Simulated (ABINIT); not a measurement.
Optical-spectrum calculation, with input and output: Sn (part 2 of 2)

Continued. System: Sn (P-1, 1 atom in the cell). Method: Kohn-Sham DFT of a periodic cell, PBE, PseudoDojo NC SR PBE v0.4.1 standard, no spin polarisation (ABINIT 10.8.3); cutoff 952.4 eV, 12×12×12 k-mesh, methfessel-paxton of 0.1 eV. The structure derives from a Materials Project entry.

The program's output, continued
```
 cartesian coordinates (angstrom) at end:
    1      0.00000000000000     0.00000000000000     0.00000000000000

 cartesian forces (hartree/bohr) at end:
    1     -0.00000000000000    -0.00000000000000    -0.00000000000000
 frms,max,avg= 0.0000000E+00 0.0000000E+00   0.000E+00  0.000E+00  0.000E+00 h/b

 cartesian forces (eV/Angstrom) at end:
    1     -0.00000000000000    -0.00000000000000    -0.00000000000000
 frms,max,avg= 0.0000000E+00 0.0000000E+00   0.000E+00  0.000E+00  0.000E+00 e/A
 length scales=  6.177670589700  6.242515795100  6.212298636900 bohr
              =  3.269082490317  3.303397095228  3.287406863741 angstroms
 Fermi (or HOMO) energy (hartree) =   0.23268   Average Vxc (hartree)=  -0.38953
 Eigenvalues (hartree) for nkpt= 868  k points:
 kpt#   1, nband= 11, wtk=  0.00058, kpt=  0.0000  0.0000  0.0000 (reduced coord)
  -0.56188   -0.56174   -0.56142   -0.55668   -0.55661   -0.17550    0.51874    0.52507
   0.52817    0.68547    0.69154
      occupation numbers for kpt#   1
   2.00000    2.00000    2.00000    2.00000    2.00000    2.00000    0.00000    0.00000
   0.00000    0.00000    0.00000
 prteigrs : prtvol=0 or 1, do not print more k-points.

--- !EnergyTerms
iteration_state     : {dtset: 1, }
comment             : Components of total free energy in Hartree
kinetic             :  4.69612398826050E+01
hartree             :  1.66922860316609E+01
xc                  : -2.20378573783100E+01
Ewald energy        : -4.98057355570623E+01
psp_core            :  2.49006338391543E+00
local_psp           : -5.07647869864681E+01
non_local_psp       : -2.23402975668314E+01
internal            : -7.88050881904905E+01
'-kT*entropy'       :  4.92326251933724E-06
total_energy        : -7.88050832672279E+01
total_energy_eV     : -2.14439555893123E+03
band_energy         : -5.32713097959868E+00
...

 Cartesian components of stress tensor (hartree/bohr^3)
  sigma(1 1)= -2.34962022E-05  sigma(3 2)= -1.72191484E-05
  sigma(2 2)= -5.13435657E-06  sigma(3 1)=  3.58327156E-06
  sigma(3 3)= -2.33825861E-05  sigma(2 1)= -5.41694422E-06

-Cartesian components of stress tensor (GPa)         [Pressure=  5.1009E-01 GPa]
- sigma(1 1)= -6.91282134E-01  sigma(3 2)= -5.06604835E-01
- sigma(2 2)= -1.51057986E-01  sigma(3 1)=  1.05423489E-01
- sigma(3 3)= -6.87939434E-01  sigma(2 1)= -1.59372001E-01

================================================================================
== DATASET  2 ==================================================================

--- !DatasetInfo
iteration_state: {dtset: 2, }
dimensions: {natom: 1, nkpt: 868, mband: 19, nsppol: 1, nspinor: 1, nspden: 1, mpw: 1850, }
cutoff_energies: {ecut:  35.0, pawecutdg:  -1.0, }
electrons: {nelect:   1.40000000E+01, charge:   0.00000000E+00, occopt:   6.00000000E+00, tsmear:   3.67493222E-03, }
meta: {optdriver: 0, ionmov: 0, optcell: 0, iscf: -3, paral_kgb: 0, }
...

 mkfilename : getden/=0, take file _DEN from output of DATASET   1.

 Exchange-correlation functional for the present dataset will be:
  GGA: Perdew-Burke-Ernzerhof functional - ixc=11
  J.P.Perdew, K.Burke, M.Ernzerhof, PRL 77, 3865 (1996)

 Real(R)+Recip(G) space primitive vectors, cartesian coordinates (Bohr,Bohr^-1):
 R(1)= -3.5737334  3.5863086  3.5398354  G(1)=  0.0000689  0.1397179  0.1410163
 R(2)=  3.5850208 -3.6311791  3.5959933  G(2)=  0.1397621  0.0011611  0.1399241
 R(3)=  3.5588173  3.6162629 -3.5847059  G(3)=  0.1402703  0.1391339  0.0006530
 Unit cell volume ucvol=  1.8357504E+02 bohr^3
 Angles (23,13,12)=  1.09999645E+02  1.08911593E+02  1.09866420E+02 degrees

 getcut: wavevector=  0.0000  0.0000  0.0000  ngfft=  36  36  36
         ecut(hartree)=     35.000   => boxcut(ratio)=   2.16556
--------------------------------------------------------------------------------

================================================================================

--- !BeginCycle
iteration_state: {dtset: 2, }
solver: {iscf: -3, nstep: 120, nline: 4, wfoptalg: 0, }
tolerances: {tolwfr: 1.00E-12, }
...

     iter   Etot(hartree)      deltaE(h)  residm     vres2
 Non-SCF case, kpt    1 (  0.00000  0.00000  0.00000), residuals and eigenvalues=
  7.87E-13  4.51E-13  1.86E-13  1.88E-13  6.28E-13  2.16E-13  3.78E-13  2.83E-13
  7.65E-13  5.15E-13  4.97E-13  2.27E-13  3.31E-13  8.67E-13  7.11E-13  4.00E-13
  5.59E-13  3.05E-13  5.03E-05
 -5.6188E-01 -5.6174E-01 -5.6142E-01 -5.5668E-01 -5.5661E-01 -1.7550E-01
  5.1874E-01  5.2507E-01  5.2817E-01  6.8541E-01  6.9037E-01  6.9351E-01
  6.9469E-01  6.9540E-01  7.0275E-01  7.4236E-01  7.4777E-01  7.8439E-01
  1.3198E+00
 prteigrs : prtvol=0 or 1, do not print more k-points.

--- !ResultsGS
iteration_state: {dtset: 2, }
comment   : Summary of ground state results
lattice_vectors:
- [ -3.5737334,   3.5863086,   3.5398354, ]
- [  3.5850208,  -3.6311791,   3.5959933, ]
- [  3.5588173,   3.6162629,  -3.5847059, ]
lattice_lengths: [   6.17767,    6.24252,    6.21230, ]
lattice_angles: [110.000, 108.912, 109.866, ] # degrees, (23, 13, 12)
lattice_volume:   1.8357504E+02
convergence: {deltae:  0.000E+00, res2:  0.000E+00, residm:  1.000E-12, diffor:  0.000E+00, }
etotal    :  -7.88050833E+01
entropy   :   0.00000000E+00
fermie    :   2.32683411E-01
cartesian_stress_tensor: null
pressure_GPa: null
xred      :
- [  0.0000E+00,   0.0000E+00,   0.0000E+00, Sn]
cartesian_forces: null
force_length_stats: {min: null, max: null, mean: null, }
...

 Integrated electronic density in atomic spheres:
 ------------------------------------------------
 Atom  Sphere_radius  Integrated_density
    1        2.00000         10.53888502
================================================================================

 ----iterations are completed or convergence reached----

 Mean square residual over all n,k,spin=   44.696E-14; max=  99.999E-14
 reduced coordinates (array xred) for    1 atoms
       0.000000000000      0.000000000000      0.000000000000

 cartesian coordinates (angstrom) at end:
    1      0.00000000000000     0.00000000000000     0.00000000000000
 length scales=  6.177670589700  6.242515795100  6.212298636900 bohr
              =  3.269082490317  3.303397095228  3.287406863741 angstroms
 Eigenvalues (hartree) for nkpt= 868  k points:
 kpt#   1, nband= 19, wtk=  0.00058, kpt=  0.0000  0.0000  0.0000 (reduced coord)
  -0.56188   -0.56174   -0.56142   -0.55668   -0.55661   -0.17550    0.51874    0.52507
   0.52817    0.68541    0.69037    0.69351    0.69469    0.69540    0.70275    0.74236
   0.74777    0.78439    1.31985
      occupation numbers for kpt#   1
   2.00000    2.00000    2.00000    2.00000    2.00000    2.00000    0.00000    0.00000
   0.00000    0.00000    0.00000    0.00000    0.00000    0.00000    0.00000    0.00000
   0.00000    0.00000    0.00000
 prteigrs : prtvol=0 or 1, do not print more k-points.

--- !EnergyTerms
iteration_state     : {dtset: 2, }
comment             : Components of total free energy in Hartree
kinetic             :  4.69612396887567E+01
hartree             :  1.66922860316609E+01
xc                  : -2.20378573783100E+01
Ewald energy        : -4.98057355570623E+01
psp_core            :  2.49006338391543E+00
local_psp           : -5.07647869864681E+01
non_local_psp       : -2.23402974120216E+01
internal            : -7.88050882295289E+01
'-kT*entropy'       :  4.92326164894394E-06
total_energy        : -7.88050833062673E+01
...

--- !EnergyTermsDC
iteration_state     : {dtset: 2, }
comment             : '"Double-counting" decomposition of free energy'
band_energy         : -5.32713104426310E+00
Ewald energy        : -4.98057355570623E+01
psp_core            :  2.49006338391543E+00
xc_dc               : -2.61622849730787E+01
internal            : -7.88050881904887E+01
'-kT*entropy'       :  4.92326164894394E-06
total_energy_dc     : -7.88050832672271E+01
...

================================================================================
== DATASET  3 ==================================================================

--- !DatasetInfo
iteration_state: {dtset: 3, }
dimensions: {natom: 1, nkpt: 868, mband: 15, nsppol: 1, nspinor: 1, nspden: 1, mpw: 1850, }
cutoff_energies: {ecut:  35.0, pawecutdg:  -1.0, }
electrons: {nelect:   1.40000000E+01, charge:   0.00000000E+00, occopt:   6.00000000E+00, tsmear:   3.67493222E-03, }
meta: {optdriver: 8, wfk_task: 7, }
...

 mkfilename : getwfk/=0, take file _WFK from output of DATASET   2.

 Exchange-correlation functional for the present dataset will be:
  GGA: Perdew-Burke-Ernzerhof functional - ixc=11
  J.P.Perdew, K.Burke, M.Ernzerhof, PRL 77, 3865 (1996)

--------------------------------------------------------------------------------

 Computation of velocity matrix elements (DDK)

 Parameters extracted from the Abinit header:
    ecut:     35.0
    nkpt:    1728
    mband:   19
    nsppol:  1
    nspinor: 1
    useylm:  0
    inclvkb: 2
    bmin: 1, bmax: 19
    Computing diagonal and off-diagonal matrix elements
    Between band index bmin: 1, bmax: 19

== END DATASET(S) ==============================================================
================================================================================

 -outvars: echo values of variables after computation  --------
            acell      6.1776705897E+00  6.2425157951E+00  6.2122986369E+00 Bohr
           etotal1    -7.8805083267E+01
           etotal2    -7.8805083267E+01
           etotal3     0.0000000000E+00
            fcart1    -0.0000000000E+00 -0.0000000000E+00 -0.0000000000E+00
            fcart3     0.0000000000E+00  0.0000000000E+00  0.0000000000E+00
            rprim     -5.7849206140E-01  5.8052764480E-01  5.7300487650E-01
                       5.7429102350E-01 -5.8168520570E-01  5.7604873220E-01
                       5.7286641620E-01  5.8211350710E-01 -5.7703373730E-01
           strten1    -2.3496202155E-05 -5.1343565721E-06 -2.3382586092E-05
                      -1.7219148369E-05  3.5832715596E-06 -5.4169442162E-06
           strten3     0.0000000000E+00  0.0000000000E+00  0.0000000000E+00
                       0.0000000000E+00  0.0000000000E+00  0.0000000000E+00
 Calculation completed.
```

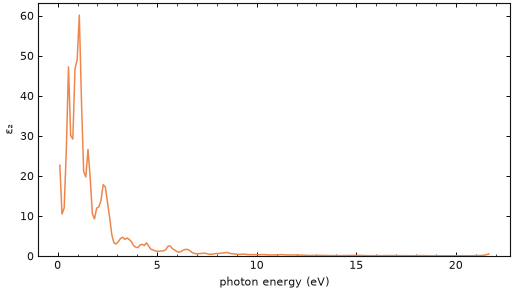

Fig. 1: Imaginary part of the dielectric function (first component that the program prints). The highest peak, 60.1, lies at 1.09 eV.

The run was set up as follows.

The input
```
# Datasets
ndtset 3

# Pseudopotentials
pp_dirpath "./"
pseudos "Sn.upf"

# Structure
acell 6.1776705897 6.2425157951 6.2122986369
rprim
    -0.5784920614     0.5805276448     0.5730048765
     0.5742910235    -0.5816852057     0.5760487322
     0.5728664162     0.5821135071    -0.5770337373
ntypat 1
znucl 50
natom 1
typat 1
chkprim 0
chksymtnons 0
tolsym 1.0e-6
xred
            0.0            0.0            0.0

# Plane-wave basis
ecut 35.0

# k points
ngkpt 12 12 12
nshiftk 1
shiftk 0.0 0.0 0.0
istwfk *1

# Exchange and correlation
ixc 11

# Bands and occupations
occopt 6
tsmear 0.1 eV

# SCF cycle
nstep 80

# Output
iomode 3
prteig 0
prtebands 0

# Dataset 1: ground state
nband1 11
tolvrs1 1.0e-12
prtden1 1
prtwf1 0
kptopt1 1

# Dataset 2: empty bands at fixed density
iscf2 -3
getden2 1
nband2 19
nbdbuf2 4
tolwfr2 1.0e-12
nstep2 120
prtden2 0
kptopt2 1

# Dataset 3: wave functions and velocity matrix elements in the full zone
optdriver3 8
wfk_task3 "wfk_optics_fullbz"
getwfk3 2
nband3 15
kptopt3 1
prtevk3 1
inclvkb3 2
```

File optic.abi
```
&FILES
 ddkfile_1 = 'runo_DS3_1_EVK.nc',
 ddkfile_2 = 'runo_DS3_2_EVK.nc',
 ddkfile_3 = 'runo_DS3_3_EVK.nc',
 wfkfile = 'runo_DS3_WFK.nc'
/
&PARAMETERS
 broadening = 0.003675,
 domega = 0.002,
 maxomega = 0.8,
 scissor = 0.000000,
 tolerance = 0.002
/
&COMPUTATIONS
 num_lin_comp = 3,
 lin_comp = 11,22,33,
 num_nonlin_comp = 0
/
```

Launch command:
```bash
mpirun --bind-to none -np 4 abinit run.abi > log 2>&1
optic optic.abi > optic.log 2>&1
```

Key numbers

```csv
quantity,value
outcome,converged
space group (tolerance 0.01 Å),P-1 (2)
electrons treated,14
free energy,−2144.3956 eV
Fermi energy of the self-consistent step,6.332 eV
gap on the k-point mesh,none (metallic)
pressure,0.51 GPa
largest force (length of the vector),under 0.001 eV/Å
hardware,"4 threads of Arm Neoverse V2, 24 GiB of memory available, shared host"
```

Notes

Further notes kept with the run: Slow version without MPI-IO support. Processors send data to master. Points of doubt noted for this run: no intraband term.
